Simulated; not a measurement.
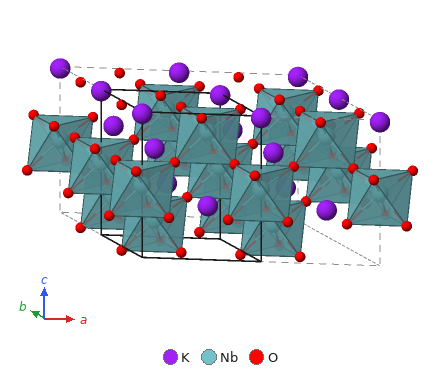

Polyhedra are drawn about Nb (bonds: Nb–O below 2.4 Å); other atoms are plain spheres.

KNbO3 (space group R3m, No. 160). Coordinates: the input geometry of an electronic-structure calculation (not necessarily at equilibrium).

What figure surrounds each Nb atom, and what does it share with the other drawn polyhedra?

Nb: NbO6 octahedron, sharing corners with six neighbours.

What is the connectivity of the polyhedra: isolated, groups, chains, layers or framework?

They form a three-dimensional framework of corner-sharing octahedra.

The PBE single point behind this (5 atoms in its input) took 6 s on one thread (processor not recorded). The program was a development build.
